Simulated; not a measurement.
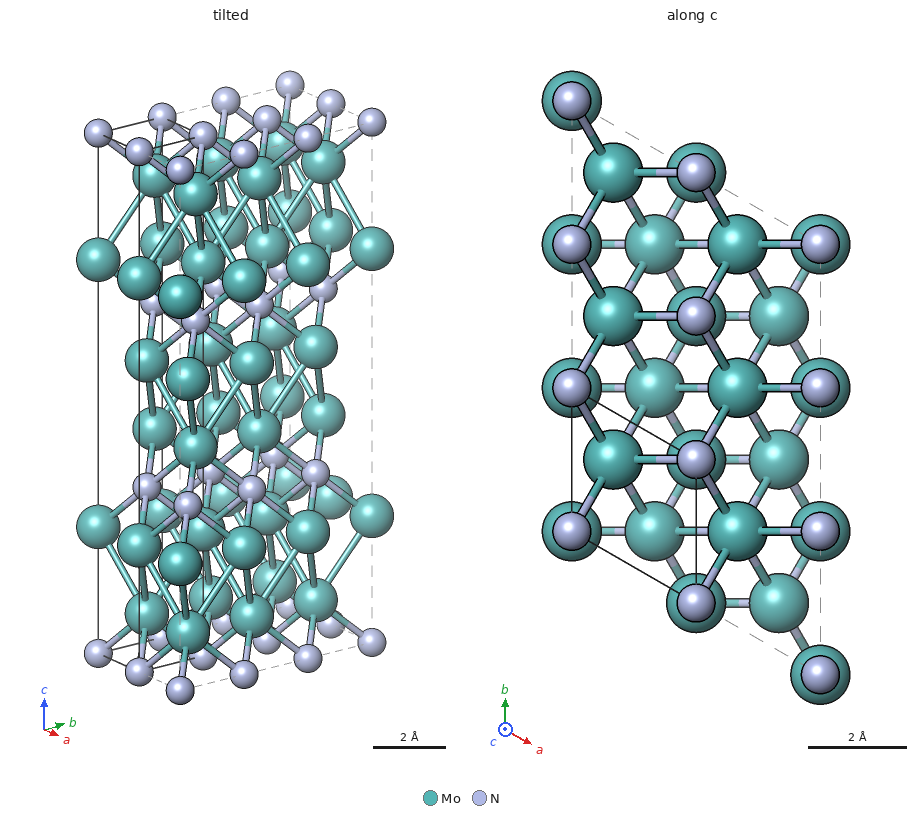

Crystal structure, ball-and-stick style, seen slightly off an axis and along the c axis. 2×3×1 cells are drawn; the solid outline is the conventional unit cell.

Mo2N, space group R-3m (No. 166), a = 2.95 Å, b = 2.95 Å, c = 14.78 Å, α = 90.00°, β = 90.00°, γ = 120.00°.

The numbers come from DFT PBEsol, scalar-relativistic, plane waves, PAW, using plane waves to 420 eV, k-points about 0.14 Å⁻¹ apart, Gaussian smearing of 0.15 eV, no spin polarisation.

**Classify it as metallic or gapped, with the value.**

A metal: bands cross the Fermi level.

**What is the pressure at this volume?**

The computed pressure is -14.7 GPa (stretched: it would shrink). The stress isn't hydrostatic: its largest component is 16.5 GPa in size.

Source of the structure: a structure listed in the Materials Project. The cell was then strained or its atoms displaced on purpose. It went into a calculation with the program.

At this level of theory the run's own cell isn't at rest (stretched, at -15 GPa), so its distances can differ from those at equilibrium, the more so the softer the solid.

Time and hardware: the PBEsol single point behind this (3 atoms in its input) took 33 s of wall time on one thread of Intel Xeon at 2.5 GHz (Skylake/Cascade Lake), with a peak memory of 0.63 GiB. The host was shared, and the program was a development build.
